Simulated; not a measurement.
## Geometry relaxation of Ni₃Ge (part 1 of 2)

Ni₃Ge (Pm-3m, 4 atoms in the cell), computed with DFT PBEsol, scalar-relativistic, plane waves, PAW, no spin polarisation.

The structure derives from a Materials Project entry.

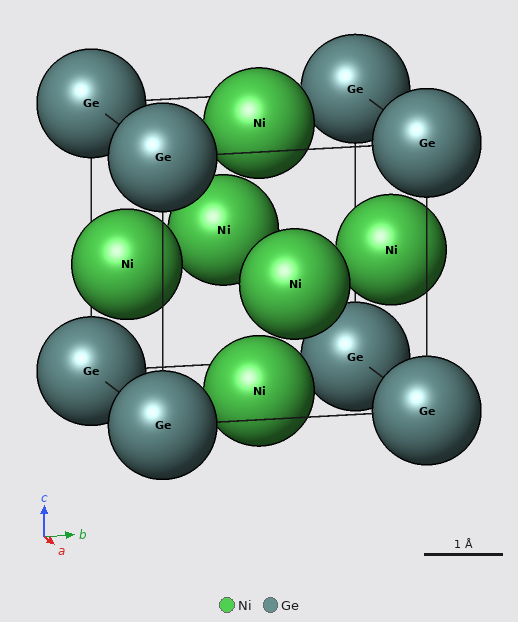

Figure 1. The starting structure (spheres-only view of the cell of the calculation, seen slightly off an axis). An atom can appear more than once, as a periodic image.

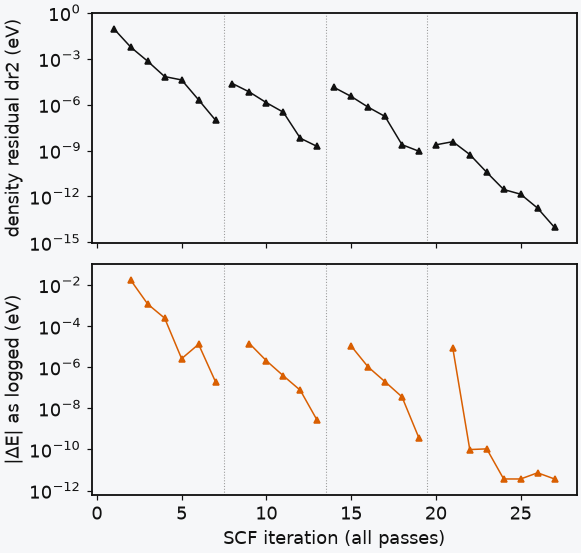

Figure 2. Convergence of the self-consistent field: density residual dr2 and size of the energy change against the SCF iteration. The dotted lines part the SCF passes of the relaxation: geometry steps, rejected trials and re-solves on a re-selected basis. The passes take 7, 6, 6 and 8 iterations.

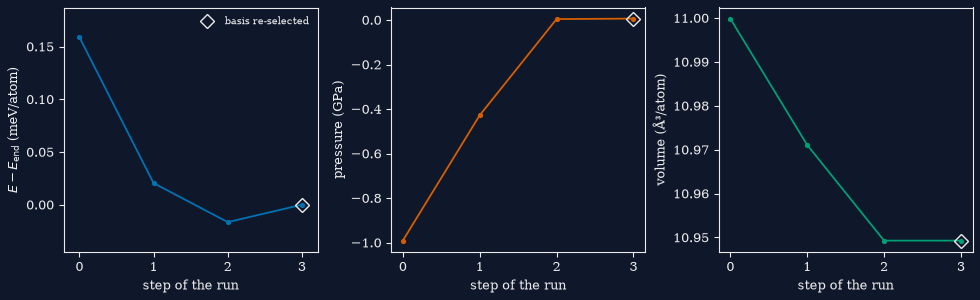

Figure 3. Progress of the relaxation, step by step (the first geometry is step 0 here and step 1 in the log). No atom moves by more than 0.005 Å relative to the cell. The volume changes by −0.5 %, with a = b = c 3.530 → 3.525 Å (−0.2 %). The space group stays Pm-3m (No. 221). Over 2 geometry steps the energy falls by 0.2 meV per atom. All forces vanish by symmetry, so only the cell relaxes. The pressure goes from −0.99 to 0.01 GPa. A last SCF at the same geometry on a re-selected plane-wave basis shifts the energy by +0.0 meV per atom.

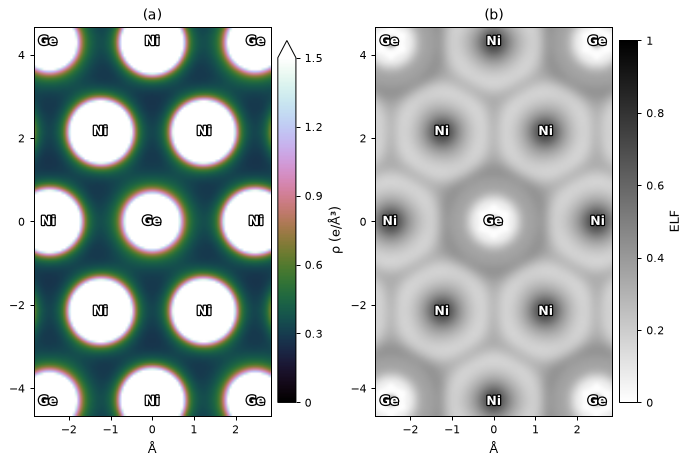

Figure 4. (a) valence charge density (pseudo); (b) electron localisation function on the (111) plane of the conventional cell. Atoms in the plane: Ni and Ge. Ni–Ni (2.49 Å): ρ at the midpoint is about 0.33 e/Å³; the ELF is about 0.25 at the midpoint; no localised pair between them. Ni–Ge (2.49 Å): ρ is about 0.36 e/Å³ halfway; the ELF is about 0.35 at the midpoint (nearly free electrons, as in a simple metal). Away from the nuclei the density in this plane falls to 0.27 e/Å³ at its lowest. The strong features right at Ni lie inside the PAW spheres (semicore, d or f shells) and say nothing about bonding. The fields are those of the smooth PAW valence density.

The input and output of the run follow.

Input file:
```yaml
crystal:
  lattice:
    - [3.5303341067, 0.0, 0.0]
    - [0.0, 3.5303341067, 0.0]
    - [0.0, 0.0, 3.5303341067]
  atoms:
    - { symbol: Ni, position: [0.5, 0.0, 0.5] }
    - { symbol: Ni, position: [0.0, 0.5, 0.5] }
    - { symbol: Ni, position: [0.5, 0.5, 0.0] }
    - { symbol: Ge, position: [0.0, 0.0, 0.0] }
basis:
  ecutwfc: 420
kpoints:
  mp_grid: { grid: [12, 12, 12] }
hamiltonian:
  xc: pbesol
scf:
  occupations: { method: gaussian, width: 0.1 }
output:
  forces: true
  stress: true
  eigenvalues: true
  write_density: true
  write_potential: true
  elf: true
  volumetric_format: npy
relax:
  adjacent_minimum: "off"
  f_tol: 0.005
  max_steps: 80
  cell: { stress_tol: 0.05 }
```

Run as:
```bash
dft run input.yaml --threads 2 --pin off --max-ram 5120MiB --backend cpu --events-out ev --progress --plain --runs-dir out
```

What the program printed:
```
Engine: dft, x86_64-unknown-linux-gnu
Pseudopotentials: kind: paw
Pseudopotential: Ni, paw, valence charge 18, recommended cutoff 420 eV (normal), Ni.paw
Pseudopotential: Ge, paw, valence charge 14, recommended cutoff 420 eV (normal), Ge.paw
Functional definition: PBEsol
  exchange = pbesol_x
  correlation = pbesol_c
Crystal: 4 atoms, lattice volume = 43.999 Å³
Basis set: ecut = 420 eV, 847 PW (Γ), exchange–correlation on 48×48×48 points (8 copies of the dense FFT grid, shifted against one another)
Bands: 41, of which v1, the nominal top of the filled ones, is band 34 counted from 1 (33 counted from 0)
Symmetry: 48 space group operations
Space group: Pm-3m (ITA 221), of the structure as read, at distance tolerance 3.5e-5 Å
k-points: 84 of 1728
Non-local potential: Ni, projectors of the file, l = 0: 3, l = 1: 2, l = 2: 3, l = 3: 1
Non-local potential: Ge, projectors of the file, l = 0: 2, l = 1: 2, l = 2: 3, l = 3: 1
PAW form: soft (Blöchl's): semilocal exchange-correlation on the pseudo side does not see the compensation charge
PAW frozen core: Ni, regenerated for the run's functional, and the local potential with it (the file was generated under x = pbe(κ = 0.804, μ = 0.2195149727645171), c = pbe(β = 0.06672455060314922))
PAW frozen core: Ge, regenerated for the run's functional, and the local potential with it (the file was generated under x = pbe(κ = 0.804, μ = 0.2195149727645171), c = pbe(β = 0.06672455060314922))
PAW one-centre angular grid: Ni, 590 points (default); XC on 64 Gauss nodes
PAW one-centre angular grid: Ge, 590 points (default); XC on 64 Gauss nodes
Initial density: superposition of atomic densities (neutral atoms: chi_scale 0, normalization atom), corrected by the library's trained network
Initial wavefunctions: pseudopotential atomic-orbital guess
Functional: x = pbesol(κ = 0.804, μ = 0.12345679012345678), c = pbesol(β = 0.046)
SCF iter   1: F=—  HF=-21669.811075 eV  |F-HF|=—  |Δ(HF+E_count)|=         —  Δρ=2.01e-2  dr2=9.21e-2  ethr=1.77e-3  ⟨swp⟩=5.6  Hψ=11047  notcnv=0  defer=31
preconditioner: auto → Kerker (q_TF=auto, 2.934 Å⁻¹)  [metal: Δε(μ)=0.028 eV  Ē_g=13.221 eV  σ=0.100 eV  W_gap=0.15  n_scr=18 (ndim 8)  ℏωp=37.1 eV  f_vac=0.000  D(μ)=2.13/eV (n_scr^D=18)]
SCF iter   2: F=—  HF=-21669.794139 eV  |F-HF|=—  |Δ(HF+E_count)|=   1.69e-2  Δρ=4.83e-3  dr2=5.75e-3  ethr=1.36e-4  ⟨swp⟩=2.4  Hψ=6379  notcnv=0  defer=141
SCF iter   3: F=—  HF=-21669.792964 eV  |F-HF|=—  |Δ(HF+E_count)|=   1.17e-3  Δρ=1.45e-3  dr2=6.87e-4  ethr=8.45e-6  ⟨swp⟩=1.6  Hψ=3745  notcnv=0  defer=141
SCF iter   4: F=—  HF=-21669.792723 eV  |F-HF|=—  |Δ(HF+E_count)|=   2.41e-4  Δρ=3.43e-4  dr2=6.84e-5  ethr=1.01e-6  ⟨swp⟩=2.0  Hψ=4674  notcnv=0  defer=141
SCF iter   5: F=—  HF=-21669.792720 eV  |F-HF|=—  |Δ(HF+E_count)|=   2.59e-6  Δρ=2.63e-4  dr2=4.13e-5  ethr=1.01e-7  ⟨swp⟩=2.2  Hψ=4611  notcnv=0  defer=141
SCF iter   6: F=—  HF=-21669.792707 eV  |F-HF|=—  |Δ(HF+E_count)|=   1.30e-5  Δρ=5.56e-5  dr2=2.07e-6  ethr=6.07e-8  ⟨swp⟩=2.0  Hψ=4427  notcnv=0  defer=141
SCF iter   7: F=-21669.792707 eV  HF=-21669.792707 eV  |F-HF|=1.13e-7  |Δ(HF+E_count)|=   1.94e-7  Δρ=1.39e-5  dr2=9.68e-8  ethr=1.47e-10  ⟨swp⟩=10.9  Hψ=25857  notcnv=0
SCF 1 converged in 7 iterations: F = -21669.792707 eV  dr2 = 9.68e-8
  greatest PAW one-centre occupation: 1.001 electrons in one spin orbital (limit 2), on the Ni atom at site 1 (counted from 0), in its partial waves of l = 1
relax step   1: F+E_penalty+E_count = -21669.79270723 eV  Δ(F+E_penalty+E_count) = +0.000e0 eV  max|allowed force component| = 2.732e-28 eV/Å  Δτ_max = 0.0000 Å  P = -0.991 GPa  Ω = 43.999 Å³  (7 SCF iters, dr2 threshold 1.00e-7 eV, accepted)
Crystal: 4 atoms, lattice volume = 43.884 Å³
Initial density: handed on by an earlier stage of this run
Initial wavefunctions: those handed on with the density
iter 1 solved again at ethr=3.05e-8 eV; its pass at ethr=3.10e-3 eV (dr2=2.07e-5 eV) is discarded
SCF iter   1: F=—  HF=-21669.793278 eV  |F-HF|=—  |Δ(HF+E_count)|=         —  Δρ=2.83e-4  dr2=2.40e-5  ethr=3.05e-8  ⟨swp⟩=2.1  Hψ=14079  notcnv=0
preconditioner: auto → Kerker (q_TF=auto, 2.935 Å⁻¹)  [metal: Δε(μ)=0.031 eV  Ē_g=13.278 eV  σ=0.100 eV  W_gap=0.18  n_scr=18 (ndim 8)  ℏωp=37.2 eV  f_vac=0.000  D(μ)=2.06/eV (n_scr^D=18)]
SCF iter   2: F=—  HF=-21669.793264 eV  |F-HF|=—  |Δ(HF+E_count)|=   1.41e-5  Δρ=1.15e-4  dr2=6.72e-6  ethr=3.05e-8  ⟨swp⟩=1.8  Hψ=4289  notcnv=0
SCF iter   3: F=—  HF=-21669.793261 eV  |F-HF|=—  |Δ(HF+E_count)|=   2.05e-6  Δρ=3.84e-5  dr2=1.35e-6  ethr=9.88e-9  ⟨swp⟩=1.9  Hψ=3763  notcnv=0
iter 4 did not close the SCF: its close was put off for the readings that it lacked (scf_convergence_deferred on its scf_iter line)
SCF iter   4: F=-21669.793261 eV  HF=-21669.793261 eV  |F-HF|=3.05e-7  |Δ(HF+E_count)|=   3.81e-7  Δρ=2.65e-5  dr2=3.21e-7  ethr=1.98e-9  ⟨swp⟩=2.1  Hψ=4764  notcnv=0
iter 5 did not close the SCF: its close was put off for the readings that it lacked (scf_convergence_deferred on its scf_iter line)
SCF iter   5: F=-21669.793261 eV  HF=-21669.793261 eV  |F-HF|=1.43e-8  |Δ(HF+E_count)|=   7.53e-8  Δρ=3.47e-6  dr2=6.42e-9  ethr=4.72e-10  ⟨swp⟩=2.0  Hψ=4147  notcnv=0
SCF iter   6: F=-21669.793261 eV  HF=-21669.793261 eV  |F-HF|=9.24e-10  |Δ(HF+E_count)|=   2.57e-9  Δρ=2.98e-6  dr2=1.84e-9  ethr=9.44e-12  ⟨swp⟩=5.7  Hψ=20228  notcnv=0
SCF 2 converged in 6 iterations: F = -21669.793261 eV  dr2 = 1.84e-9
relax step   2: F+E_penalty+E_count = -21669.79326102 eV  Δ(F+E_penalty+E_count) = -5.538e-4 eV  max|allowed force component| = 1.320e-28 eV/Å  Δτ_max = 0.0000 Å  P = -0.428 GPa  Ω = 43.884 Å³  energy of the carried Pulay correction = +4.320e-5 eV  (6 SCF iters, dr2 threshold 4.00e-7 eV, accepted)
Crystal: 4 atoms, lattice volume = 43.797 Å³
iter 1 solved again at ethr=1.68e-8 eV; its pass at ethr=3.10e-3 eV (dr2=1.14e-5 eV) is discarded
SCF iter   1: F=—  HF=-21669.793421 eV  |F-HF|=—  |Δ(HF+E_count)|=         —  Δρ=2.15e-4  dr2=1.33e-5  ethr=1.68e-8  ⟨swp⟩=2.1  Hψ=14069  notcnv=0
preconditioner: auto → Kerker (q_TF=auto, 2.936 Å⁻¹)  [metal: Δε(μ)=0.031 eV  Ē_g=13.294 eV  σ=0.100 eV  W_gap=0.17  n_scr=18 (ndim 8)  ℏωp=37.2 eV  f_vac=0.000  D(μ)=2.06/eV (n_scr^D=18)]
SCF iter   2: F=—  HF=-21669.793410 eV  |F-HF|=—  |Δ(HF+E_count)|=   1.07e-5  Δρ=8.47e-5  dr2=3.46e-6  ethr=1.68e-8  ⟨swp⟩=2.0  Hψ=4251  notcnv=0
SCF iter   3: F=—  HF=-21669.793409 eV  |F-HF|=—  |Δ(HF+E_count)|=   1.03e-6  Δρ=2.81e-5  dr2=6.92e-7  ethr=5.09e-9  ⟨swp⟩=2.0  Hψ=3806  notcnv=0
iter 4 did not close the SCF: its close was put off for the readings that it lacked (scf_convergence_deferred on its scf_iter line)
SCF iter   4: F=-21669.793409 eV  HF=-21669.793409 eV  |F-HF|=1.59e-7  |Δ(HF+E_count)|=   1.96e-7  Δρ=1.95e-5  dr2=1.69e-7  ethr=1.02e-9  ⟨swp⟩=2.0  Hψ=4672  notcnv=0
iter 5 did not close the SCF: its close was put off for the readings that it lacked (scf_convergence_deferred on its scf_iter line)
SCF iter   5: F=-21669.793409 eV  HF=-21669.793409 eV  |F-HF|=4.53e-9  |Δ(HF+E_count)|=   3.59e-8  Δρ=2.29e-6  dr2=2.42e-9  ethr=2.48e-10  ⟨swp⟩=2.0  Hψ=4354  notcnv=0
SCF iter   6: F=-21669.793409 eV  HF=-21669.793409 eV  |F-HF|=1.07e-9  |Δ(HF+E_count)|=  3.60e-10  Δρ=1.98e-6  dr2=9.01e-10  ethr=3.55e-12  ⟨swp⟩=5.1  Hψ=19616  notcnv=0
SCF 3 converged in 6 iterations: F = -21669.793409 eV  dr2 = 9.01e-10
  greatest PAW one-centre occupation: 1.001 electrons in one spin orbital (limit 2), on the Ni atom at site 2 (counted from 0), in its partial waves of l = 1
```
